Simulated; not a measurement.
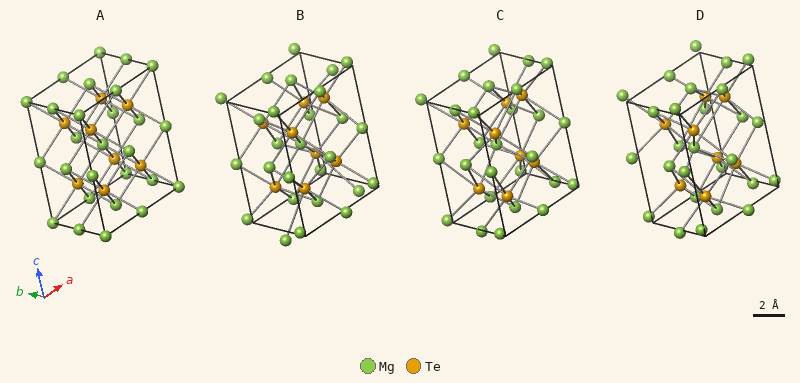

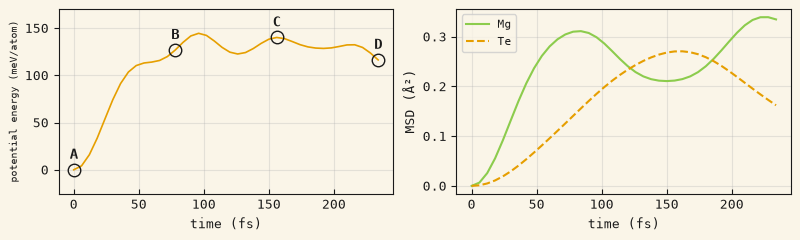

First-principles dynamics of a 16-atom cell of MgTe (set up in Fm-3m), 234 fs long. Frames (A at 0 fs, B at 78 fs, C at 156 fs, D at 234 fs) and the history of the run. A ball-and-stick model of the reduced simulation cell, seen slightly off an axis. Bonds to atoms that aren't drawn are left out. Lengths and directions refer to the drawn axes.

Method: DFT PBE, scalar-relativistic, plane waves, PAW. Set-up: plane-wave cutoff 420 eV; k-point mesh 2 × 2 × 2; Fermi-Dirac smearing 0.155 eV; volume 1.06 times that of the reference crystal; constant energy (NVE); velocities drawn for 1800 K; time step 6 fs.

Describe the run.

Answer. The mean temperature in the second half is 731 K (standard deviation 47 K). The first frame carries almost no forces, so kinetic energy first flows into potential energy: the temperature drops from 1800 to 614 K within 96 fs, and without a thermostat its mean stays below the start. The potential energy in the second half lies on average 130 meV per atom above the first frame. The mean pressure there is 0.8 GPa. In the second half of the run the atoms are, in the root-mean-square, this far from where they began (common drift taken out): Mg 0.51 Å, Te 0.49 Å. Against the typical shortest distance between atoms in the first frame, about 3.0 Å these are large excursions, but over 234 fs one can't yet tell strong vibration from the start of diffusion. The time step of 6 fs is long for the fastest vibrations here (lightest element magnesium).

The run took 2.1 min on 4 threads of Intel(R) Xeon(R) Platinum 8488C (Sapphire Rapids), with other jobs on the host, peak memory 1.5 GiB.
